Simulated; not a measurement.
**Band-structure calculation, with input and output: TaRu (part 1 of 2)**

TaRu (slab, 10 atoms in the cell), computed with DFT PBEsol, scalar-relativistic, plane waves, PAW, no spin polarisation.

The structure derives from an entry of the Crystallography Open Database. It belongs to a series of runs on one base structure; here: bands of the relaxed slab.

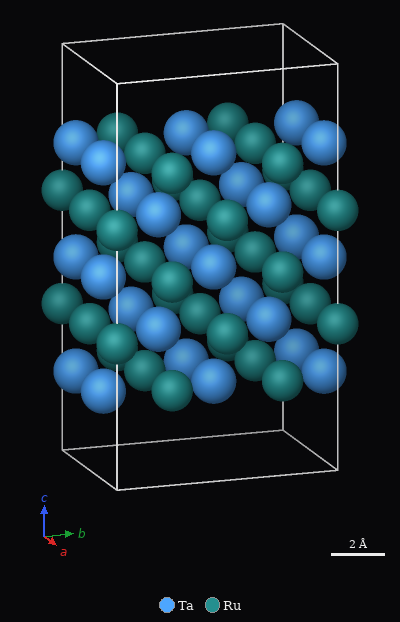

**Figure 1.** The structure as given in the input (spheres-only view of the 2 × 2 repeat of the cell, with the vacuum cut short, seen slightly off an axis). An atom can appear more than once, as a periodic image.

## Input
```yaml
crystal:
  lattice:
    - [3.1398067987, 0.0, 0.0]
    - [0.0, 4.4403573579, 0.0]
    - [0.0, 0.0, 23.8807147159]
  atoms:
    - { symbol: Ta, position: [0.5, 0.0, 0.3121690042] }
    - { symbol: Ru, position: [0.0, 0.5, 0.3212245465] }
    - { symbol: Ta, position: [0.5, 0.5, 0.4058048795] }
    - { symbol: Ru, position: [0.0, 0.0, 0.4066906004] }
    - { symbol: Ta, position: [0.5, 0.0, 0.4999999993] }
    - { symbol: Ru, position: [0.0, 0.5, 0.4999999999] }
    - { symbol: Ta, position: [0.5, 0.5, 0.5941951206] }
    - { symbol: Ru, position: [0.0, 0.0, 0.5933093989] }
    - { symbol: Ta, position: [0.5, 0.0, 0.6878309971] }
    - { symbol: Ru, position: [0.0, 0.5, 0.6787754535] }
basis:
  ecutwfc: 420
kpoints:
  mp_grid: { grid: [11, 8, 1] }
  band_path:
    path: [[0.5, 0, 0], [0, 0, 0], [0, 0.5, 0], [0.5, 0.5, 0], [0, 0, 0]]
    npoints: 12
hamiltonian:
  xc: pbesol
scf:
  occupations: { method: gaussian, width: 0.1 }
  n_extra_bands: 26
output:
  forces: true
  eigenvalues: true
  populations: true
  fatbands: true
  write_density: true
  write_potential: true
  elf: true
  volumetric_format: npy
efield:
  axis: 3
  dipole_correction: true
  ramp_width: 0.04
```

Run as:
```bash
dft run input.yaml --threads 4 --pin off --max-ram 9216MiB --backend cpu --events-out ev --progress --plain --runs-dir out
```

## What the program printed
```
scf.n_extra_bands = 26 over 73 filled bands (N_el = 145.0): the run solves 99 bands
Engine: dft, x86_64-unknown-linux-gnu
Pseudopotentials: kind: paw
Pseudopotential: Ta, paw, valence charge 13, recommended cutoff 420 eV (normal), Ta.paw
Pseudopotential: Ru, paw, valence charge 16, recommended cutoff 420 eV (normal), Ru.paw
Functional definition: PBEsol
  exchange = pbesol_x
  correlation = pbesol_c
Crystal: 10 atoms, lattice volume = 332.942 Å³
Basis set: ecut = 420 eV, 6511 PW (Γ), exchange–correlation on 48×60×320 points (8 copies of the dense FFT grid, shifted against one another)
Bands: 99, of which v1, the nominal top of the filled ones, is band 73 counted from 1 (72 counted from 0)
Symmetry: 4 space group operations
k-points: 30 of 88
Non-local potential: Ta, projectors of the file, l = 0: 3, l = 1: 2, l = 2: 2, l = 3: 1
Non-local potential: Ru, projectors of the file, l = 0: 3, l = 1: 2, l = 2: 2, l = 3: 1
PAW form: soft (Blöchl's): semilocal exchange-correlation on the pseudo side does not see the compensation charge
PAW frozen core: Ta, regenerated for the run's functional, and the local potential with it (the file was generated under x = pbe(κ = 0.804, μ = 0.2195149727645171), c = pbe(β = 0.06672455060314922))
PAW frozen core: Ru, regenerated for the run's functional, and the local potential with it (the file was generated under x = pbe(κ = 0.804, μ = 0.2195149727645171), c = pbe(β = 0.06672455060314922))
PAW one-centre angular grid: Ta, 590 points (default); XC on 64 Gauss nodes
PAW one-centre angular grid: Ru, 590 points (default); XC on 64 Gauss nodes
Initial density: superposition of atomic densities (neutral atoms: chi_scale 0, normalization atom), corrected by the library's trained network
Initial wavefunctions: pseudopotential atomic-orbital guess
Functional: x = pbesol(κ = 0.804, μ = 0.12345679012345678), c = pbesol(β = 0.046)
SCF iter   1: F=—  HF=-78113.947583 eV  |F-HF|=—  |Δ(HF+E_count)|=         —  Δρ=1.03e-2  dr2=1.24e0  ethr=1.77e-3  p=0.000 e·Å  D=4.85e-10 V/Å  ΔV_dip=-0.00 eV  dr2_dipole=5.59e-8  V_vac-E_F(+/−)=4.42/4.42 eV  ⟨swp⟩=7.2  Hψ=12462  notcnv=0  defer=51
efield: sawtooth ramp at fractional position 0.9800 (placed from the atoms, in the widest stretch of the axis that holds none; the zero of the levels goes with the place), width 0.0400; the density the first Hamiltonian is built on has a dipole p = 0.000 e·Å; the dipole correction subtracts the counter field D = 4.85e-10 V/Å, which shifts the + side's vacuum level by -0.00 eV against the − side's; the planar-averaged density in the ramp window peaks in size at 3.2e-5 e/Å³
preconditioner: auto → LDOS  [metal: Δε(μ)=0.013 eV  Ē_g=5.732 eV  σ=0.100 eV  W_gap=0.08  n_scr=66 (ndim 8)  ℏωp=16.4 eV  f_vac=0.472  D(μ)=7.24/eV (n_scr^D=36)  β→1.0]
SCF iter   2: F=—  HF=-78113.950134 eV  |F-HF|=—  |Δ(HF+E_count)|=   2.55e-3  Δρ=1.09e-2  dr2=9.60e-1  ethr=8.53e-4  p=-0.000 e·Å  D=-4.15e-5 V/Å  ΔV_dip=0.00 eV  dr2_dipole=7.31e-8  V_vac-E_F(+/−)=4.71/4.71 eV  ⟨swp⟩=2.1  Hψ=4463  notcnv=0  defer=477
SCF iter   3: F=—  HF=-78113.881571 eV  |F-HF|=—  |Δ(HF+E_count)|=   6.86e-2  Δρ=1.32e-3  dr2=9.53e-3  ethr=6.62e-4  p=-0.000 e·Å  D=-1.29e-5 V/Å  ΔV_dip=0.00 eV  dr2_dipole=5.10e-8  V_vac-E_F(+/−)=4.58/4.58 eV  ⟨swp⟩=2.0  Hψ=3406  notcnv=0  defer=477
SCF iter   4: F=—  HF=-78113.881497 eV  |F-HF|=—  |Δ(HF+E_count)|=   7.42e-5  Δρ=5.75e-4  dr2=1.84e-3  ethr=6.57e-6  p=-0.000 e·Å  D=-5.63e-6 V/Å  ΔV_dip=0.00 eV  dr2_dipole=1.68e-11  V_vac-E_F(+/−)=4.58/4.58 eV  ⟨swp⟩=3.0  Hψ=4886  notcnv=0  defer=477
SCF iter   5: F=—  HF=-78113.881570 eV  |F-HF|=—  |Δ(HF+E_count)|=   7.24e-5  Δρ=1.73e-4  dr2=1.02e-4  ethr=1.27e-6  p=-0.000 e·Å  D=-1.04e-6 V/Å  ΔV_dip=0.00 eV  dr2_dipole=4.64e-11  V_vac-E_F(+/−)=4.57/4.57 eV  ⟨swp⟩=2.1  Hψ=3333  notcnv=0  defer=477
SCF iter   6: F=—  HF=-78113.881615 eV  |F-HF|=—  |Δ(HF+E_count)|=   4.58e-5  Δρ=6.57e-5  dr2=3.32e-5  ethr=7.05e-8  p=-0.000 e·Å  D=-3.48e-7 V/Å  ΔV_dip=0.00 eV  dr2_dipole=2.76e-13  V_vac-E_F(+/−)=4.57/4.57 eV  ⟨swp⟩=2.3  Hψ=3502  notcnv=0  defer=477
SCF iter   7: F=—  HF=-78113.881663 eV  |F-HF|=—  |Δ(HF+E_count)|=   4.74e-5  Δρ=1.54e-5  dr2=2.37e-6  ethr=2.29e-8  p=0.000 e·Å  D=1.95e-7 V/Å  ΔV_dip=-0.00 eV  dr2_dipole=7.30e-12  V_vac-E_F(+/−)=4.57/4.57 eV  ⟨swp⟩=2.1  Hψ=3384  notcnv=0  defer=155
SCF iter   8: F=—  HF=-78113.881664 eV  |F-HF|=—  |Δ(HF+E_count)|=   1.04e-6  Δρ=4.94e-6  dr2=1.40e-7  ethr=1.64e-9  p=-0.000 e·Å  D=-5.01e-8 V/Å  ΔV_dip=0.00 eV  dr2_dipole=1.05e-11  V_vac-E_F(+/−)=4.56/4.56 eV  ⟨swp⟩=2.7  Hψ=4095  notcnv=0  defer=155
SCF iter   9: F=-78113.881664 eV  HF=-78113.881664 eV  |F-HF|=5.15e-8  |Δ(HF+E_count)|=   3.87e-7  Δρ=1.65e-6  dr2=1.13e-8  ethr=6.90e-11  p=0.000 e·Å  D=7.07e-8 V/Å  ΔV_dip=-0.00 eV  dr2_dipole=2.60e-12  V_vac-E_F(+/−)=4.56/4.56 eV  ⟨swp⟩=20.9  Hψ=26489  notcnv=0
SCF 1 converged in 9 iterations: F = -78113.881664 eV  dr2 = 1.13e-8
  greatest PAW one-centre occupation: 1.000 electrons in one spin orbital (limit 2), on the Ta atom at site 6 (counted from 0), in its partial waves of l = 0
NSCF: frozen V_eff on 49 k-points
efield: sawtooth ramp at fractional position 0.9800 (kept from the solve that this one continues, or follows in the run), width 0.0400; the density the first Hamiltonian is built on has a dipole p = 0.000 e·Å; the dipole correction subtracts the counter field D = 7.07e-8 V/Å, which shifts the + side's vacuum level by -0.00 eV against the − side's; the planar-averaged density in the ramp window peaks in size at 3.2e-6 e/Å³
WARN: The output density's exchange-correlation potential varies sharply where the density is thin. Do not read a vacuum level from v_tot or v_xc, or from such a field of the output density. On a cell that repeats whose density bears no net charge and no dipole along the vacuum's axis use v_es (v_loc + v_h of the components); under efield.dipole_correction with no amplitude use v_es + v_field, which holds any external_charges[].barrier, or the levels of the report's work_function block, which leave it out; under a non-zero efield.amplitude the vacuum is tilted and has no level; on a cell that repeats and bears such a dipole with no correction it is tilted too, and efield.dipole_correction with no amplitude gives each side of its ramp a level where efield: is served; in a cell that repeats whose density bears a net charge (total_charge, or a fill off its count) it is curved and has none; of a slab under crystal.periodic whose density bears no net charge use v_es, which has a level on each side, short of where the two are joined; of another it falls or rises all the way out and has none; of a slab beside external_charges read slab_vacuum_level instead, which it has where they leave it neutral. The grid or the basis barely resolves most such structure, and the values can differ between equally converged runs; as a rule a tighter scf.convergence.dr2_threshold does not remove it. Where the density itself ripples (under the LDA too) a higher basis.ecutwfc lessens it. The files hold the spikes' plane waves up to the density's cutoff. Files: v_tot_of_output_density and the like, and their columns of v_z.tsv (output.write_potential); v_xc_of_output_density and the like, and their columns of v_comp_z.tsv (output.write_potential_components). Measured: with its Gaussian average of σ = 0.25 Å subtracted twice, the exchange-correlation potential is over 0.1 eV at 503 of the grid points where the equally averaged density (valence and model cores) is under 1e-3 e/Å³, and 0.556 eV at the most among them, at an averaged density of 4.1e-8 e/Å³. The input density's (outcome.potential() and, of a run that writes arrays, v_tot and v_xc) is over 0.1 eV, so measured, at 157 points of its own thin density, 0.213 eV at the most. See output.write_potential in the manual, Limitations
SCF converged after 9 iterations
Free energy (F): -78113.881664 eV
Harris-Foulkes:  -78113.881664 eV  (|F-HF|=5.15e-8)
Internal energy: -78113.844659 eV  (E = F + TS)
E sigma→0 (E₀):  -78113.863162 eV
Entropy (-TS):   -0.037005 eV (-3.701 meV/atom)
Fermi energy:    7.825062 eV
Dipole field:    D = -0.000002 V/Å  (p = -0.000003 e·Å, saw-weighted, corrected)
Work function:   Φ+ = 4.5648 eV   Φ− = 4.5647 eV
Levels:          The Fermi level and band energies are counted from a zero that moves with the ramp; work functions are not
--- Per-component energies (eV) ---
  E_band       = -2841.730802
  E_kinetic    = 4397.019902
  E_local      = -171415.587427  (includes V_loc(G=0)·N_el)
  E_nonlocal   = 1811.748537
  E_hartree    = 83130.604487
  E_xc         = -2028.330959
  E_vxc        = -2207.110830  (∫ρ·V_xc dr)
  E_paw        = -58360.355665  (= ΣΔE_a)
  E_vpaw       = -1689.031219  (= ΣTr[D̂ρ^β])
  E_aug_tail   = -0.000336  (compensation charges beyond the density's cutoff)
  E_efield     = 0.000000  (sawtooth field / dipole correction)
  E_vefield    = 0.000000  (∫n·V_field dr)
  E_ewald      = 64348.722090
  E_core_change = 2.334712  (= ΣΔE_core)
  E_smearing   = -0.037005  (= −TS)
  E_closure    = 0.000000  (closes the sum)
  Σ components = -78113.881664   (vs F -78113.881664, Δ=0.00e0)
--- Forces (eV/Å), atoms counted from 1 ---
  atom   1  Ta     0.00000000     0.00000000     0.01098773
  atom   2  Ru     0.00000000     0.00000000    -0.00168382
  atom   3  Ta     0.00000000     0.00000000    -0.00801237
  atom   4  Ru     0.00000000     0.00000000    -0.00199376
  atom   5  Ta     0.00000000     0.00000000    -0.00000044
  atom   6  Ru     0.00000000     0.00000000     0.00000037
  atom   7  Ta     0.00000000     0.00000000     0.00801103
  atom   8  Ru     0.00000000     0.00000000     0.00199451
  atom   9  Ta     0.00000000     0.00000000    -0.01098733
  atom  10  Ru     0.00000000     0.00000000     0.00168352
  max |Σ_I F_I| component: 5.54e-7 eV/Å
--- Band table (eV; the first three rows and the last of 30) ---
```

Time and hardware: the PBEsol single point behind this (10 atoms in its input) took 2 min of wall time on 4 threads of Intel Xeon at 2.5 GHz (Skylake/Cascade Lake), with a peak memory of 1.9 GiB. The host was shared, so the time is rough. The program was a development build.
